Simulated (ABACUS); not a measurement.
**Energy of RhH along an even scaling of the cell**

System: RhH (2 atoms in the cell).
Method: Kohn-Sham DFT of a periodic cell, PBE, PseudoDojo NC SR 0.4.1 PBE standard, no spin polarisation (ABACUS 3.10.1).

The 7 runs differ only in the geometry, by an even scaling of the cell at fixed fractional positions. The structure derives from a Materials Project entry.

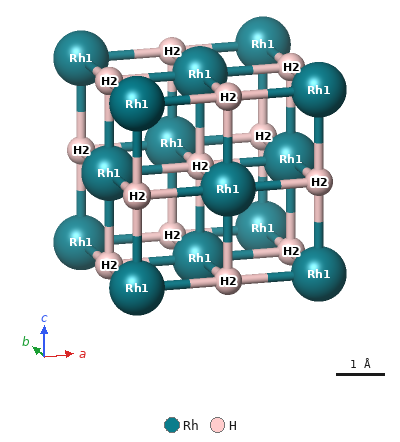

Figure 1. The structure of run 4 (ball-and-stick view of the cell 4 times as large as that of the calculation, set on its symmetry axes, seen slightly off an axis; atoms are numbered from 1 in the order of the input).

### The input of run 4
```
INPUT_PARAMETERS
suffix              HRh
calculation         scf
basis_type          lcao
pseudo_dir          ./
orbital_dir         ./
symmetry            1
dft_functional      pbe
ecutwfc             100
pseudo_rcut         10
nspin               1
nbands              13
ks_solver           genelpa
smearing_method     fd
smearing_sigma      0.00367493
scf_thr             1e-07
scf_nmax            100
mixing_type         broyden
mixing_beta         0.7
cal_force           1
cal_stress          1
out_mul             1
```

### File STRU of run 4
```
ATOMIC_SPECIES
Rh 102.9055 Rh.upf
H 1.0080 H.upf

NUMERICAL_ORBITAL
Rh_confined-atom_7au_3s2p2d1f.orb
H_confined-atom_6au_2s1p.orb

LATTICE_CONSTANT
1.8897261246

LATTICE_VECTORS
0.0000000000 2.0124788818 2.0124788818
2.0124788818 0.0000000000 2.0124788818
2.0124788818 2.0124788818 0.0000000000

ATOMIC_POSITIONS
Direct

Rh
0.0
1
0.0000000000 0.0000000000 0.0000000000 1 1 1

H
0.0
1
0.5000000000 0.5000000000 0.5000000000 1 1 1
```

### File KPT of run 4
```
K_POINTS
0
Gamma
11 11 11 0 0 0
```

Command:
```bash
OMP_NUM_THREADS=1 mpirun -np 4 abacus > log
```

Run 6 differs from it as follows:
```diff
-0.0000000000 2.0124788818 2.0124788818
-2.0124788818 0.0000000000 2.0124788818
-2.0124788818 2.0124788818 0.0000000000
+0.0000000000 2.0389619041 2.0389619041
+2.0389619041 0.0000000000 2.0389619041
+2.0389619041 2.0389619041 0.0000000000
```

### Results, with one run withheld

| run | volume per atom (Å³) | free energy per atom, from the lowest run given (meV) | pressure (GPa) |
| --- | --- | --- | --- |
| 1 | 7.662 | 39.12 | 21.59 |
| 2 | 7.825 | 20.61 | 15.04 |
| 3 | 7.988 | 8.33 | 9.20 |
| 4 | 8.151 | 1.67 | 3.99 |
| 5 | 8.314 | 0.00 | −0.66 |
| 6 | 8.477 | ? | ? |
| 7 | 8.640 | 9.66 | −8.51 |

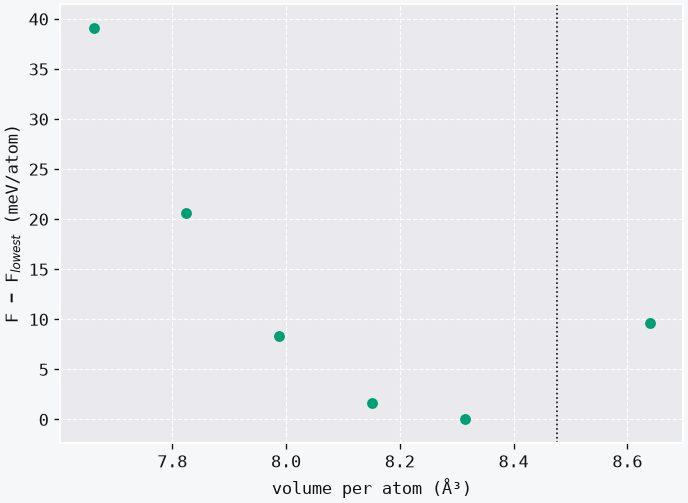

Figure 2. Free energy per atom of the runs given; the dotted line marks run 6.

What should run 6 give?

A cubic polynomial in V^(−2/3) (the Birch–Murnaghan form), fitted to the 6 runs given, misses them by at most 0.01 meV per atom. With x = V^(−2/3) − 0.24822 Å⁻², it reads F = 3.687 + 1831.5 x + 2.2566e+05 x² + 2.7184e+05 x³ (meV per atom). At run 6 it gives 2.82 meV per atom, and the run itself gives 2.80. The slope of the fit gives a pressure −dF/dV of −4.82 GPa there, and the run prints −4.80 GPa. The fit has its minimum at 8.290 Å³ per atom, where V d²F/dV² gives 228 GPa: the bulk modulus at this level, since symmetry fixes the shape and the positions.

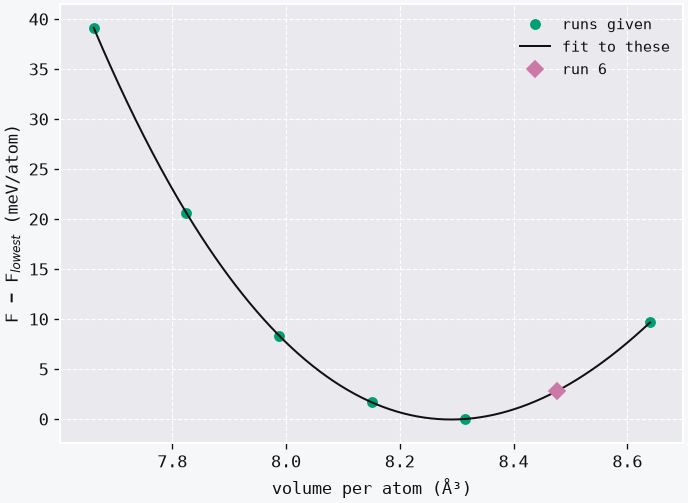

Figure 3. The fit and the withheld run.

### Some lines of the output (run 6)
```
[...]
                             Volume (A^3) = 16.9534
 E_Fermi        1.4766780831         20.0912360425
 E_Fermi        1.3311962281         18.1118538589
 E_Fermi        1.3902594996         18.9154508935
 E_Fermi        1.3908624525         18.9236544886
 E_Fermi        1.3910878906         18.9267217312
 E_Fermi        1.3910406927         18.9260795708
 E_Fermi        1.3910489212         18.9261915247
 E_KS(sigma->0) -235.7285802375      -3207.2518726803
 E_Fermi        1.3910487175         18.9261887541
 final etot is -3207.2619646 eV
 EFERMI = 18.926188754 eV
 TOTAL-PRESSURE: -48.032535 KBAR
 !FINAL_ETOT_IS -3207.2619646279144945 eV
```

Notes: Points of doubt noted for this run: home made orbitals.

Wall-clock times with 2 atoms in the input: PBE equation of state (6 runs), 4.2 to 4.9 s each; PBE single point, 4.7 s. They ran on 4 MPI ranks of AMD EPYC 7B13 (Zen 3). Each time covers all that its run computed. The hosts were shared with other jobs.
